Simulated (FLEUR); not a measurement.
# N (P6_3/mmc) in FLEUR: notebook

One crystal, N, is run at these levels: PBE; tasks: equation of state.

All numbers are computed with FLEUR MaX-R8.1 (later development tree); they aren't measurements. Logs are shortened: lines on timing, memory, paths and dates and some standing lists are left out, and cuts for length are marked.

**1. The structure**

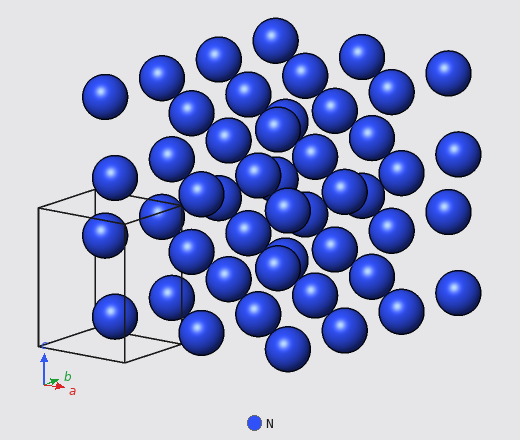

The structure, seen slightly off an axis (nitrogen blue).

The real solid is made of molecules; this cell is a model form.

**2. Equation of state, PBE, 6.32 Å³/atom (volume scaled by 0.94)**

inp.xml

```xml
<?xml version="1.0" encoding="UTF-8" standalone="no"?>
<fleurInput fleurInputVersion="0.39">
   <comment>
      N                                                                                                   
   </comment>
   <calculationSetup>
      <cutoffs Kmax="4.35" Gmax="13.5" GmaxXC="13.5" numbands="0"/>
      <scfLoop itmax="60" minDistance="0.00001" maxIterBroyd="15" imix="Anderson" alpha="0.05" precondParam="0.0" spinf="2.0" sdNocoIR="T"/>
      <coreElectrons ctail="T" frcor="F" kcrel="0" coretail_lmax="0"/>
      <xcFunctional name="pbe" relativisticCorrections="F"/>
      <magnetism jspins="1"/>
      <soc l_soc="F" theta="0.0" phi="0.0" spav="F"/>
      <expertModes spex="0" secvar="F"/>
      <geometryOptimization l_f="F" forcealpha="1.0" forcemix="BFGS" epsdisp="0.0005" epsforce="0.0002"/>
      <ldaU l_linMix="F" mixParam="0.05" spinf="1.0"/>
   </calculationSetup>
   <cell>
      <bzIntegration valenceElectrons="10.0" mode="hist" fermiSmearingEnergy="0.00183747">
         <kPointListSelection listName="default-1"/>
         <!-- k-points included here -->
         <xi:include xmlns:xi="http://www.w3.org/2001/XInclude" href="kpts.xml"> </xi:include>
      </bzIntegration>
      <!-- symmetry operations included here -->
      <xi:include xmlns:xi="http://www.w3.org/2001/XInclude" href="sym.xml"> </xi:include>
      <bulkLattice scale="0.9795861087">
         <bravaisMatrix>
            <row-1>    4.7611154385623573     0.0000000000000000     0.0000000000000000</row-1>
            <row-2>   -2.3805577192811787     4.1232469201516695     0.0000000000000000</row-2>
            <row-3>    0.0000000000000000     0.0000000000000000     4.6222738802238492</row-3>
         </bravaisMatrix>
      </bulkLattice>
   </cell>
   <atomSpecies>
      <species name="Nitrogen (N)" element="N" atomicNumber="7">
         <mtSphere radius="1.61" gridPoints="549" logIncrement="0.019"/>
         <atomicCutoffs lmax="8" lnonsphr="6"/>
         <electronConfig flipSpins="F">
            <coreConfig>(1s1/2)</coreConfig>
            <valenceConfig>(2s1/2) (2p1/2) (2p3/2)</valenceConfig>
            <stateOccupation state="(2p1/2)" spinUp="0.500000" spinDown="0.500000"/>
            <stateOccupation state="(2p3/2)" spinUp="1.000000" spinDown="1.000000"/>
         </electronConfig>
         <energyParameters s="2" p="2" d="3" f="4"/>
         <lo type="SCLO" l="0" n="2" eDeriv="2"/>
         <lo type="SCLO" l="1" n="2" eDeriv="2"/>
         <lo type="SCLO" l="2" n="3" eDeriv="2"/>
      </species>
   </atomSpecies>
   <atomGroups>
      <atomGroup species="Nitrogen (N)">
         <relPos label="                   1">1.000/3.000 -1.000/3.000 -1.000/4.000</relPos>
         <relPos label="                   2">-1.000/3.000 1.000/3.000 1.000/4.000</relPos>
         <force calculate="T" relaxXYZ="TTT"/>
      </atomGroup>
   </atomGroups>
   <output dos="F" band="F" slice="F">
      <checks vchk="F" cdinf="F"/>
      <bandDOS minEnergy="-.5*Htr" maxEnergy="0.5*Htr" sigma="0.015" storeEVData="T"/>
      <vacuumDOS vacdos="F" integ="F" star="F" nstars="0" locx1="0.0" locy1="0.0" locx2="0.0" locy2="0.0" nstm="0" tworkf="0.0"/>
      <unfoldingBand unfoldBand="F" supercellX="1" supercellY="1" supercellZ="1"/>
      <plotting iplot="0" polar="F">
         <plot TwoD="T" vec1="  1.0  0.0  0.0" vec2="  0.0  1.0  0.0" vec3="  0.0  0.0  1.0" zero="  0.0  0.0  0.0" file="plot"/>
      </plotting>
      <chargeDensitySlicing numkpt="0" minEigenval="0.0" maxEigenval="0.0" nnne="0" pallst="F"/>
      <specialOutput eonly="F"/>
      <moessbauerParams electricFieldGradient="T" isomerShift="T" coreHyperfine="T" valenceHyperfine="T"/>
      <magneticCircularDichroism mcd="F" energyLo="-10.0" energyUp="0.0"/>
   </output>
  <!-- We include the file relax.xml here to enable relaxations (see documentation) -->
  <xi:include xmlns:xi="http://www.w3.org/2001/XInclude" href="relax.xml"> <xi:fallback/> </xi:include>
</fleurInput>
```

Potentials or basis: all-electron, FLAPW.

Launch:

```sh
$ inpgen -f crystal.txt -profile fastHighL
$ # inp.xml edited to the form shown
$ fleur_MPI
```

What it wrote:

```text
Welcome to FLEUR        (www.flapw.de)
      MaX-Release 8.1          (www.max-centre.eu)

 ========== k-point set info ==========
 Selected k-point list: default-1
 k-point list type: mesh
 12 x 12 x 11
 Number of k points: 114

 ------------Calculation Setup---------------------------
 Number of MPI-tasks      :            1
 Number of PE/node        :            1
 Number of OMP-threads    :            1
 Most efficient MPI parallelization for:
           1           2           3           6          19          38          57         114
 Additional eigenvalue parallelization possible
 Number of basis functions:          163
 Approximate size of matrices (H+S) per k-point:         0.000 GB
 --------------------------------------------------------
 Iteration:     1   Distance:       6.76770804 me/bohr^3
 Iteration:     2   Distance:       6.41719800 me/bohr^3
 Iteration:     3   Distance:       1.19109946 me/bohr^3
 Iteration:     4   Distance:       0.53275763 me/bohr^3
 Iteration:     5   Distance:       0.11776870 me/bohr^3
 Iteration:     6   Distance:       0.04480440 me/bohr^3
 Iteration:     7   Distance:       0.01537526 me/bohr^3
 Iteration:     8   Distance:       0.00167639 me/bohr^3
 Iteration:     9   Distance:       0.00060621 me/bohr^3
 Iteration:    10   Distance:       0.00008203 me/bohr^3
 Iteration:    11   Distance:       0.00003944 me/bohr^3
 Iteration:    12   Distance:       0.00000275 me/bohr^3

 ********************************************************************
 Run finished successfully
 Stop message:
   all done
 ********************************************************************
```

out.xml (last iteration):

```text
<iteration numberForCurrentRun="   12" overallNumber="   12">
         <energyParameters units="Htr">
            <atomicEP atomType="1" spin="1" branch="2s" branchLowest="-13.59" branchHighest="0.80" value="-0.2498368976"/>
            <atomicEP atomType="1" spin="1" branch="2p" branchLowest="-9.99" branchHighest="1.09" value="0.1088395257"/>
            <atomicEP atomType="1" spin="1" branch="3d" branchLowest="-9.99" branchHighest="4.71" value="0.3987876827"/>
            <atomicEP atomType="1" spin="1" branch="4f" branchLowest="-9.99" branchHighest="8.10" value="0.5595146065"/>
            <loAtomicEP atomType="1" spin="1" branch="2s" branchLowest="-13.59" branchHighest="0.80" value="-0.2498368976"/>
            <loAtomicEP atomType="1" spin="1" branch="2p" branchLowest="-9.99" branchHighest="1.09" value="0.1087276312"/>
            <loAtomicEP atomType="1" spin="1" branch="3d" branchLowest="-9.99" branchHighest="4.71" value="0.3987887651"/>
         </energyParameters>
         <eigenvalues>
            <eigenvaluesAt spin="1" ikpt="1" k_x="0.00000000" k_y="0.00000000" k_z="0.00000000">
                      -0.4947494689        0.1581857595        0.1605098870        0.2560268089        0.2560268089
                       0.4586011242        0.4586011242        0.5926092804        0.8867821975
            </eigenvaluesAt>
            <eigenvaluesAt spin="1" ikpt="2" k_x="0.00000000" k_y="0.00000000" k_z="0.09090909">
                      -0.4883031448        0.0746485001        0.2319926739        0.2608262114        0.2608262114
                       0.4566858720        0.4566858720        0.5850800854        0.9119450635
            </eigenvaluesAt>
            <eigenvaluesAt spin="1" ikpt="3" k_x="0.00000000" k_y="0.00000000" k_z="0.18181818">
                      -0.4690189759       -0.0159248676        0.2744588919        0.2744588919        0.2908701113
                       0.4496673773        0.4496673773        0.5648036749        0.9813202613
            </eigenvaluesAt>
            <eigenvaluesAt spin="1" ikpt="4" k_x="0.00000000" k_y="0.00000000" k_z="0.27272727">
                      -0.4370514772       -0.1062438173        0.2961890150        0.2961890150        0.3389930501
                       0.4361519879        0.4361519879        0.5349154948        1.0758621628
            </eigenvaluesAt>
         </eigenvalues>
         <bandgap value="0.0090723521" units="eV"/>
         <sumValenceSingleParticleEnergies value="0.2746052577" units="Htr"/>
         <FermiEnergy value="0.3521632476" units="Htr"/>
         <valenceDensity>
            <mtCharges spin="1">
               <mtCharge atomType="1" total="3.7034661" s="1.4789915" p="2.1650427" d="0.0507949" f="0.0074230"/>
            </mtCharges>
            <spinDependentCharge spin="1" total="10.0000000" interstitial="2.5930678" mtSpheres="7.4069322"/>
            <totalCharge value="10.0000000000"/>
         </valenceDensity>
         <coreStates atomType="     1" atomicNumber="  7" spin="1" kinEnergy="     44.1153820664" eigValSum="    -27.1779375488" lostElectrons=" 0.000001">
            <state n="1" l="0" j="0.5" energy="-13.5889687744" weight="1.0000000000"/>
         </coreStates>
         <allElectronCharges>
            <spinDependentCharge spin="1" total="14.0000000" interstitial="2.5930706" mtSpheres="11.4069294"/>
            <totalCharge value="13.9999999982"/>
         </allElectronCharges>
         <moessbauerParams unitsHFF="kG" unitsIS="e/bohr^3" unitsEFG="Htr/bohr^2">
            <coreIsomerShift atomType="1" isTotal="201.02852">
               <shell n="1" l="0" isomerShift="201.02852"/>
            </coreIsomerShift>
            <isomerShift atomType="1" nucleusRadius="0.0000569" averageDensity="211.85618"/>
            <electricFieldGradient atomType="1" VXX="-0.13310" VYY="-0.13310" VZZ="0.26620" asymParam="0.00000">
            </electricFieldGradient>
         </moessbauerParams>
         <totalEnergy                                    value="     -109.2466291954" units="Htr">
            <sumOfEigenvalues                            value="      -54.0812698398">
               <coreElectrons value="-54.3558750975"/>
               <valenceElectrons value="0.2746052577"/>
            </sumOfEigenvalues>
            <densityCoulombPotentialIntegral value="-145.8916007233"/>
            <densityEffectivePotentialIntegral value="-163.2848869680"/>
            <chargeDenXCDenIntegral value="-13.5281569158"/>
            <FockExchangeEnergyValence value="0.0000000000"/>
            <FockExchangeEnergyCore value="0.0000000000"/>
            <atomTypeDependentContributions atomType="1">
               <electronNucleiInteractionDifferentMTs value="124.6250590339"/>
               <MadelungTerm value="-7.3512300123"/>
            </atomTypeDependentContributions>
            <tkbTimesEntropy value="0.0002748524"/>
            <freeEnergy value="-109.2469040478"/>
            <extrapolationTo0K value="-109.2467666216"/>
         </totalEnergy>
         <densityConvergence units="me/bohr^3">
            <chargeDensity spin="1" distance="0.0000027492"/>
         </densityConvergence>
      </iteration>
```

It took 10 s on 1 thread of Arm Neoverse V1, shared host; peak memory 0.05 GiB.

What came out:

| Property | Result |
| --- | --- |
| Free energy | -2972.7597 eV |
| Band gap on the k mesh | none (metal or under the smearing width) |
| Valence electrons inside the program's atomic spheres | N 3.70 (radii N 1.61 bohr) |

**3. Equation of state, PBE, 6.45 Å³/atom (volume scaled by 0.96)**

inp.xml: that of step 2 with these lines changed.

```diff
@@ -24,3 +24,3 @@
       <xi:include xmlns:xi="http://www.w3.org/2001/XInclude" href="sym.xml"> </xi:include>
-      <bulkLattice scale="0.9795861087">
+      <bulkLattice scale="0.9864848297">
          <bravaisMatrix>
```

Potentials or basis: all-electron, FLAPW.

Launch:

```sh
$ inpgen -f crystal.txt -profile fastHighL
$ # inp.xml edited to the form shown
$ fleur_MPI
```

Run time: 10 s. Hardware: 1 thread of Arm Neoverse V1, shared host; peak memory 0.05 GiB.

It converged, with:

- Free energy: -2972.7971 eV
- Band gap on the k mesh: none (metal or under the smearing width)
- Valence electrons inside the program's atomic spheres: N 3.69 (radii N 1.61 bohr)

**4. Equation of state, PBE, 6.59 Å³/atom (volume scaled by 0.98)**

inp.xml: that of step 3 with these lines changed.

```diff
@@ -24,3 +24,3 @@
       <xi:include xmlns:xi="http://www.w3.org/2001/XInclude" href="sym.xml"> </xi:include>
-      <bulkLattice scale="0.9864848297">
+      <bulkLattice scale="0.9932883884">
          <bravaisMatrix>
```

Launch:

```sh
$ inpgen -f crystal.txt -profile fastHighL
$ # inp.xml edited to the form shown
$ fleur_MPI
```

Run time: 10 s. Hardware: 1 thread of Arm Neoverse V1, shared host; peak memory 0.05 GiB.

The run converged. Its results:

```
Free energy                                           : -2972.8262 eV
Band gap on the k mesh                                : none (metal or under the smearing width)
Valence electrons inside the program's atomic spheres : N 3.67 (radii N 1.61 bohr)
```

**5. Equation of state, PBE, 6.72 Å³/atom**

inp.xml: that of step 4 with these lines changed.

```diff
@@ -24,3 +24,3 @@
       <xi:include xmlns:xi="http://www.w3.org/2001/XInclude" href="sym.xml"> </xi:include>
-      <bulkLattice scale="0.9932883884">
+      <bulkLattice scale="1.0000000000">
          <bravaisMatrix>
```

Launch:

```sh
$ inpgen -f crystal.txt -profile fastHighL
$ # inp.xml edited to the form shown
$ fleur_MPI
```

Run time: 9.8 s. Hardware: 1 thread of Arm Neoverse V1, shared host; peak memory 0.05 GiB.

Results (log left out):

| Quantity | Value |
| --- | --- |
| Free energy | -2972.8471 eV |
| Band gap on the k mesh | none (metal or under the smearing width) |
| Valence electrons inside the program's atomic spheres | N 3.66 (radii N 1.61 bohr) |

**6. Equation of state, PBE, 6.86 Å³/atom (volume scaled by 1.02)**

inp.xml: that of step 5 with these lines changed.

```diff
@@ -24,3 +24,3 @@
       <xi:include xmlns:xi="http://www.w3.org/2001/XInclude" href="sym.xml"> </xi:include>
-      <bulkLattice scale="1.0000000000">
+      <bulkLattice scale="1.0066227096">
          <bravaisMatrix>
```

Potentials or basis: all-electron, FLAPW.

Launch:

```sh
$ inpgen -f crystal.txt -profile fastHighL
$ # inp.xml edited to the form shown
$ fleur_MPI
```

It took 10 s on 1 thread of Arm Neoverse V1, shared host; peak memory 0.05 GiB.

Results (log left out):

| Item | Value |
| --- | --- |
| Free energy | -2972.8605 eV |
| Band gap on the k mesh | none (metal or under the smearing width) |
| Valence electrons inside the program's atomic spheres | N 3.64 (radii N 1.61 bohr) |

**7. Equation of state, PBE, 6.99 Å³/atom (volume scaled by 1.04)**

inp.xml: that of step 6 with these lines changed.

```diff
@@ -24,3 +24,3 @@
       <xi:include xmlns:xi="http://www.w3.org/2001/XInclude" href="sym.xml"> </xi:include>
-      <bulkLattice scale="1.0066227096">
+      <bulkLattice scale="1.0131594038">
          <bravaisMatrix>
```

Launch:

```sh
$ inpgen -f crystal.txt -profile fastHighL
$ # inp.xml edited to the form shown
$ fleur_MPI
```

Wall time 10 s (1 thread of Arm Neoverse V1, shared host); peak memory 0.05 GiB.

The run converged. Its results:

```
Free energy                                           : -2972.8666 eV
Band gap on the k mesh                                : none (metal or under the smearing width)
Valence electrons inside the program's atomic spheres : N 3.63 (radii N 1.61 bohr)
```

**8. Equation of state, PBE, 7.13 Å³/atom (volume scaled by 1.06)**

inp.xml: that of step 7 with these lines changed.

```diff
@@ -24,3 +24,3 @@
       <xi:include xmlns:xi="http://www.w3.org/2001/XInclude" href="sym.xml"> </xi:include>
-      <bulkLattice scale="1.0131594038">
+      <bulkLattice scale="1.0196128224">
          <bravaisMatrix>
```

Launch:

```sh
$ inpgen -f crystal.txt -profile fastHighL
$ # inp.xml edited to the form shown
$ fleur_MPI
```

Run time: 10 s. Hardware: 1 thread of Arm Neoverse V1, shared host; peak memory 0.05 GiB.

Results (log left out):

```yaml
Free_energy: -2972.8668 eV
Band_gap_on_the_k_mesh: none (metal or under the smearing width)
Valence_electrons_inside_the_program's_atomic_spheres: N 3.62 (radii N 1.61 bohr)
```

**9. Equation of state, PBE**

Potentials or basis: all-electron, FLAPW.

No new run: the results of the series are fitted here.

What came out:

```yaml
Equilibrium_volume: 7.06 Å³/atom
Bulk_modulus_at_fixed_shape_and_positions: 195 GPa
Pressure_derivative_of_the_bulk_modulus: 2.9
```

Energy against volume, from the lowest point:
```csv
volume (Å³/atom),energy (meV/atom)
6.320,53.55
6.454,34.83
6.589,20.31
6.723,9.86
6.858,3.17
6.992,0.10
7.127,0.00
```

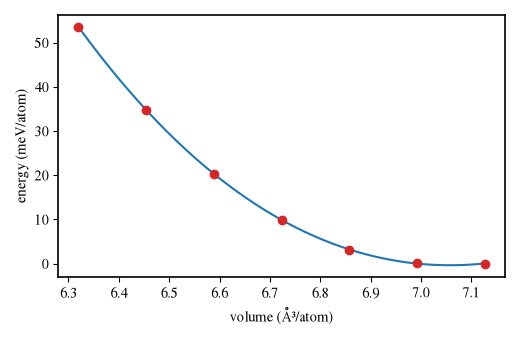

Energy against volume with the fitted curve.

Caveat: the cell was scaled at fixed shape and fractional positions, which overstates the stiffness of a crystal with free parameters, most of all of layers and chains.
